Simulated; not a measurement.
**Geometry relaxation of W (part 1 of 2)**

System: W (slab, 3 atoms in the cell).
Method: DFT PBE, scalar-relativistic, plane waves, PAW, PAW set soft_1, no spin polarisation.

The structure derives from an entry of the Crystallography Open Database. The input holds or restrains some coordinates. Figures and captions count atoms from 1; the log counts them from 0 in places.

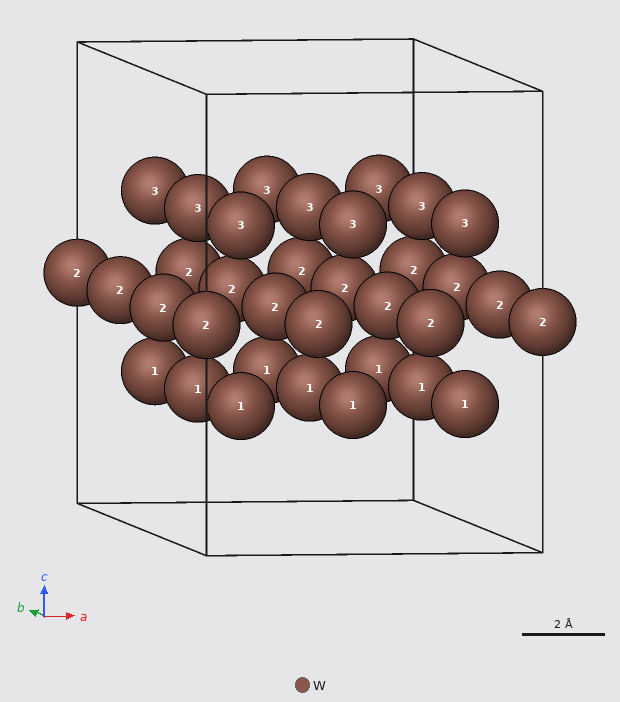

*The input geometry (spheres-only view of the 3 × 3 repeat of the cell, with the vacuum cut short, seen slightly off an axis; atoms are numbered from 1 in the order of the input). An atom can appear more than once, as a periodic image.*

**Key numbers**

```tsv
quantity	value
outcome	converged under the restraints of the input
electrons treated	42
free energy	−31154.7706 eV
work function, top face	4.91 eV
work function, bottom face	4.91 eV
Fermi energy	4.954 eV
gap on the k-point mesh	none (metallic)
final volume	132.61 Å³
work function (upper face)	4.91 eV
largest force (length of the vector) at the end, held atoms and coordinates included	0.002 eV/Å
hardware	1 thread of Arm Neoverse V1, 24 GiB of memory available, shared host
wall time	49 s
peak memory	0.38 GiB
```

**Remarks**

Spin–orbit coupling is left out, which matters for W.

**Input**
```yaml
crystal:
  lattice:
    - [2.7571643597, 0.0, 0.0]
    - [-0.9190547866, 2.5994794874, 0.0]
    - [0.0, 0.0, 18.5024305454]
  atoms:
    - { symbol: W, position: [0.5, 0.5, 0.3783286732] }
    - { symbol: W, position: [0.0, 0.0, 0.5] }
    - { symbol: W, position: [0.5, 0.5, 0.6216713268] }
basis:
  ecutwfc: 420
kpoints:
  mp_grid: { grid: [11, 11, 1] }
hamiltonian:
  xc: pbe
  pseudopotentials: { kind: paw, paw: { folder: soft_1 } }
scf:
  occupations: { method: gaussian, width: 0.1 }
output:
  forces: true
  eigenvalues: true
relax:
  adjacent_minimum: "off"
  f_tol: 0.03
  max_steps: 50
  constraints: [{ sites: [0] }]
efield:
  axis: 3
  dipole_correction: true
  ramp_width: 0.04
```

Command:
```bash
dft run input.yaml --threads 1 --pin off --max-ram 3072MiB --backend cpu --events-out ev --progress --plain --runs-dir out
```

**Output**
```
Engine: dft, aarch64-unknown-linux-gnu
Pseudopotentials: kind: paw
Pseudopotential: W, paw, valence charge 14, recommended cutoff 420 eV (normal), [file]
Functional definition: PBE
  parameter kappa = 0.804
  parameter beta = 0.06672455060314922
  exchange = pbe_x(kappa = kappa, mu = beta*pi^2/3)
  correlation = pbe_c(beta = beta)
Crystal: 3 atoms, lattice volume = 132.610 Å³
Basis set: ecut = 420 eV, 2631 PW (Γ), exchange–correlation on 40×40×250 points (8 copies of the dense FFT grid, shifted against one another)
Bands: 26, of which v1, the nominal top of the filled ones, is band 21 counted from 1 (20 counted from 0)
Symmetry: 4 space group operations
k-points: 36 of 121
Non-local potential: W, projectors of the file, l = 0: 3, l = 1: 2, l = 2: 2, l = 3: 1
PAW form: soft (Blöchl's): semilocal exchange-correlation on the pseudo side does not see the compensation charge
PAW one-centre angular grid: W, 590 points (default); XC on 64 Gauss nodes
Initial density: superposition of atomic densities (neutral atoms: chi_scale 0, normalization atom)
Initial wavefunctions: pseudopotential atomic-orbital guess
Functional: x = pbe(κ = 0.804, μ = 0.2195149727645171), c = pbe(β = 0.06672455060314922)
SCF iter   1: F=—  HF=-31156.079584 eV  |F-HF|=—  |Δ(HF+E_count)|=         —  Δρ=4.24e-2  dr2=7.94e0  ethr=3.10e-3  p=0.000 e·Å  D=6.69e-15 V/Å  ΔV_dip=-0.00 eV  dr2_dipole=4.52e-9  V_vac-E_F(+/−)=6.87/6.87 eV  ⟨swp⟩=7.0  Hψ=4406  notcnv=0
efield: sawtooth ramp at fractional position 0.9800 (placed from the atoms, in the widest stretch of the axis that holds none; the zero of the levels goes with the place), width 0.0400; the density the first Hamiltonian is built on has a dipole p = 0.000 e·Å; the dipole correction subtracts the counter field D = 6.69e-15 V/Å, which shifts the + side's vacuum level by -0.00 eV against the − side's; the planar-averaged density in the ramp window peaks in size at 1.3e-6 e/Å³
preconditioner: auto → LDOS  [metal: Δε(μ)=0.013 eV  Ē_g=4.903 eV  σ=0.100 eV  W_gap=0.07  n_scr=12 (ndim 8)  ℏωp=13.7 eV  f_vac=0.527  D(μ)=2.98/eV (n_scr^D=10)  β→1.0]
SCF iter   2: F=—  HF=-31154.991015 eV  |F-HF|=—  |Δ(HF+E_count)|=    1.09e0  Δρ=2.28e-2  dr2=1.63e0  ethr=3.10e-3  p=0.000 e·Å  D=2.82e-6 V/Å  ΔV_dip=-0.00 eV  dr2_dipole=2.51e-6  V_vac-E_F(+/−)=4.91/4.91 eV  ⟨swp⟩=3.9  Hψ=2526  notcnv=0  defer=16
SCF iter   3: F=—  HF=-31154.739889 eV  |F-HF|=—  |Δ(HF+E_count)|=   2.51e-1  Δρ=6.14e-3  dr2=1.10e-1  ethr=3.10e-3  p=-0.000 e·Å  D=-1.32e-5 V/Å  ΔV_dip=0.00 eV  dr2_dipole=8.75e-8  V_vac-E_F(+/−)=5.29/5.29 eV  ⟨swp⟩=3.8  Hψ=2241  notcnv=0  defer=14
SCF iter   4: F=—  HF=-31154.719286 eV  |F-HF|=—  |Δ(HF+E_count)|=   2.06e-2  Δρ=1.67e-3  dr2=7.07e-3  ethr=2.61e-4  p=-0.000 e·Å  D=-5.86e-6 V/Å  ΔV_dip=0.00 eV  dr2_dipole=1.03e-8  V_vac-E_F(+/−)=5.10/5.10 eV  ⟨swp⟩=3.1  Hψ=1914  notcnv=0  defer=14
SCF iter   5: F=—  HF=-31154.719601 eV  |F-HF|=—  |Δ(HF+E_count)|=   3.15e-4  Δρ=4.95e-4  dr2=6.22e-4  ethr=1.68e-5  p=-0.000 e·Å  D=-2.43e-6 V/Å  ΔV_dip=0.00 eV  dr2_dipole=1.15e-9  V_vac-E_F(+/−)=5.00/5.00 eV  ⟨swp⟩=2.2  Hψ=1249  notcnv=0  defer=14
SCF iter   6: F=—  HF=-31154.719727 eV  |F-HF|=—  |Δ(HF+E_count)|=   1.26e-4  Δρ=1.56e-4  dr2=8.62e-5  ethr=1.48e-6  p=0.000 e·Å  D=9.15e-7 V/Å  ΔV_dip=-0.00 eV  dr2_dipole=9.46e-12  V_vac-E_F(+/−)=4.98/4.98 eV  ⟨swp⟩=2.3  Hψ=1356  notcnv=0  defer=14
SCF iter   7: F=-31154.719733 eV  HF=-31154.719733 eV  |F-HF|=1.82e-7  |Δ(HF+E_count)|=   5.71e-6  Δρ=4.85e-5  dr2=4.25e-6  ethr=5.36e-8  p=-0.000 e·Å  D=-2.65e-7 V/Å  ΔV_dip=0.00 eV  dr2_dipole=1.15e-14  V_vac-E_F(+/−)=4.97/4.97 eV  ⟨swp⟩=10.4  Hψ=4815  notcnv=0
SCF 1 converged in 7 iterations: F = -31154.719733 eV  dr2 = 4.25e-6
  greatest PAW one-centre occupation: 0.999 electrons in one spin orbital (limit 2), on the W atom at site 1 (counted from 0), in its partial waves of l = 0
relax step   1: F+E_penalty+E_count = -31154.71973314 eV  Δ(F+E_penalty+E_count) = +0.000e0 eV  max|allowed force component| = 6.629e-1 eV/Å  Δτ_max = 0.0000 Å  (7 SCF iters, dr2 threshold 2.25e-5 eV, accepted)
Initial density: handed on by an earlier stage of this run
Initial wavefunctions: those handed on with the density
iter 1 solved again at ethr=2.22e-3 eV; its pass at ethr=3.10e-3 eV (dr2=9.31e-1 eV) is discarded
SCF iter   1: F=—  HF=-31154.815161 eV  |F-HF|=—  |Δ(HF+E_count)|=         —  Δρ=1.28e-2  dr2=8.83e-1  ethr=2.22e-3  p=-0.000 e·Å  D=-2.09e-7 V/Å  ΔV_dip=0.00 eV  dr2_dipole=1.90e-1  V_vac-E_F(+/−)=5.00/5.00 eV  ⟨swp⟩=1.2  Hψ=4260  notcnv=0  defer=12
efield: sawtooth ramp at fractional position 0.9800 (handed on by an earlier solve), width 0.0400; the density the first Hamiltonian is built on has a dipole p = -0.000 e·Å; the dipole correction subtracts the counter field D = -2.09e-7 V/Å, which shifts the + side's vacuum level by +0.00 eV against the − side's; the planar-averaged density in the ramp window peaks in size at 1.9e-6 e/Å³
preconditioner: auto → LDOS  [metal: Δε(μ)=0.036 eV  Ē_g=4.712 eV  σ=0.100 eV  W_gap=0.20  n_scr=12 (ndim 8)  ℏωp=13.7 eV  f_vac=0.548  D(μ)=2.63/eV (n_scr^D=10)  β→1.0]
SCF iter   2: F=—  HF=-31154.785769 eV  |F-HF|=—  |Δ(HF+E_count)|=   2.94e-2  Δρ=6.26e-3  dr2=2.92e-1  ethr=2.10e-3  p=0.010 e·Å  D=1.33e-2 V/Å  ΔV_dip=-0.25 eV  dr2_dipole=1.28e-3  V_vac-E_F(+/−)=4.68/4.93 eV  ⟨swp⟩=2.4  Hψ=1523  notcnv=0  defer=12
SCF iter   3: F=—  HF=-31154.760322 eV  |F-HF|=—  |Δ(HF+E_count)|=   2.54e-2  Δρ=2.21e-3  dr2=2.61e-2  ethr=6.95e-4  p=0.004 e·Å  D=5.49e-3 V/Å  ΔV_dip=-0.10 eV  dr2_dipole=2.00e-3  V_vac-E_F(+/−)=4.84/4.94 eV  ⟨swp⟩=2.2  Hψ=1758  notcnv=0  defer=15
SCF iter   4: F=—  HF=-31154.756194 eV  |F-HF|=—  |Δ(HF+E_count)|=   4.13e-3  Δρ=5.64e-4  dr2=1.40e-3  ethr=6.22e-5  p=0.005 e·Å  D=6.37e-3 V/Å  ΔV_dip=-0.12 eV  dr2_dipole=6.18e-7  V_vac-E_F(+/−)=4.82/4.94 eV  ⟨swp⟩=3.6  Hψ=1914  notcnv=0  defer=15
SCF iter   5: F=—  HF=-31154.756086 eV  |F-HF|=—  |Δ(HF+E_count)|=   1.08e-4  Δρ=1.92e-4  dr2=5.55e-5  ethr=3.33e-6  p=0.004 e·Å  D=5.51e-3 V/Å  ΔV_dip=-0.10 eV  dr2_dipole=8.65e-6  V_vac-E_F(+/−)=4.83/4.93 eV  ⟨swp⟩=2.2  Hψ=1271  notcnv=0  defer=15
SCF iter   6: F=-31154.756129 eV  HF=-31154.756128 eV  |F-HF|=5.83e-7  |Δ(HF+E_count)|=   4.26e-5  Δρ=7.03e-5  dr2=1.12e-5  ethr=6.54e-8  p=0.004 e·Å  D=4.84e-3 V/Å  ΔV_dip=-0.09 eV  dr2_dipole=1.33e-7  V_vac-E_F(+/−)=4.83/4.92 eV  ⟨swp⟩=11.2  Hψ=5029  notcnv=0
SCF 2 converged in 6 iterations: F = -31154.756129 eV  dr2 = 1.12e-5
relax step   2: F+E_penalty+E_count = -31154.75612903 eV  Δ(F+E_penalty+E_count) = -3.640e-2 eV  max|allowed force component| = 5.469e-1 eV/Å  Δτ_max = 0.1991 Å  (6 SCF iters, dr2 threshold 2.75e-5 eV, accepted)
SCF iter   1: F=—  HF=-31154.775298 eV  |F-HF|=—  |Δ(HF+E_count)|=         —  Δρ=3.20e-3  dr2=4.41e-2  ethr=1.18e-3  p=0.004 e·Å  D=4.84e-3 V/Å  ΔV_dip=-0.09 eV  dr2_dipole=3.95e-3  V_vac-E_F(+/−)=4.83/4.92 eV  ⟨swp⟩=3.8  Hψ=2143  notcnv=0  defer=15
efield: sawtooth ramp at fractional position 0.9800 (handed on by an earlier solve), width 0.0400; the density the first Hamiltonian is built on has a dipole p = 0.004 e·Å; the dipole correction subtracts the counter field D = 4.84e-3 V/Å, which shifts the + side's vacuum level by -0.09 eV against the − side's; the planar-averaged density in the ramp window peaks in size at 2.2e-6 e/Å³
preconditioner: auto → LDOS  [metal: Δε(μ)=0.037 eV  Ē_g=4.628 eV  σ=0.100 eV  W_gap=0.20  n_scr=12 (ndim 8)  ℏωp=13.7 eV  f_vac=0.544  D(μ)=2.53/eV (n_scr^D=10)  β→1.0]
SCF iter   2: F=—  HF=-31154.773624 eV  |F-HF|=—  |Δ(HF+E_count)|=   1.67e-3  Δρ=2.01e-3  dr2=2.74e-2  ethr=1.05e-4  p=-0.000 e·Å  D=-4.73e-4 V/Å  ΔV_dip=0.01 eV  dr2_dipole=4.42e-4  V_vac-E_F(+/−)=4.92/4.91 eV  ⟨swp⟩=2.2  Hψ=1689  notcnv=0  defer=15
SCF iter   3: F=—  HF=-31154.770555 eV  |F-HF|=—  |Δ(HF+E_count)|=   3.07e-3  Δρ=5.46e-4  dr2=1.63e-3  ethr=6.53e-5  p=0.001 e·Å  D=1.73e-3 V/Å  ΔV_dip=-0.03 eV  dr2_dipole=3.97e-4  V_vac-E_F(+/−)=4.89/4.92 eV  ⟨swp⟩=2.3  Hψ=1462  notcnv=0  defer=15
SCF iter   4: F=—  HF=-31154.770269 eV  |F-HF|=—  |Δ(HF+E_count)|=   2.86e-4  Δρ=1.48e-4  dr2=1.21e-4  ethr=3.89e-6  p=0.001 e·Å  D=7.30e-4 V/Å  ΔV_dip=-0.01 eV  dr2_dipole=1.01e-5  V_vac-E_F(+/−)=4.90/4.91 eV  ⟨swp⟩=3.1  Hψ=1656  notcnv=0  defer=15
SCF iter   5: F=-31154.770265 eV  HF=-31154.770267 eV  |F-HF|=2.17e-6  |Δ(HF+E_count)|=   2.08e-6  Δρ=4.98e-5  dr2=5.87e-6  ethr=4.45e-8  p=0.001 e·Å  D=7.69e-4 V/Å  ΔV_dip=-0.01 eV  dr2_dipole=1.02e-7  V_vac-E_F(+/−)=4.90/4.91 eV  ⟨swp⟩=8.7  Hψ=5049  notcnv=0
SCF 3 converged in 5 iterations: F = -31154.770265 eV  dr2 = 5.87e-6
relax step   3: F+E_penalty+E_count = -31154.77026471 eV  Δ(F+E_penalty+E_count) = -1.414e-2 eV  max|allowed force component| = 9.188e-2 eV/Å  Δτ_max = 0.0501 Å  (5 SCF iters, dr2 threshold 1.87e-5 eV, accepted)
```
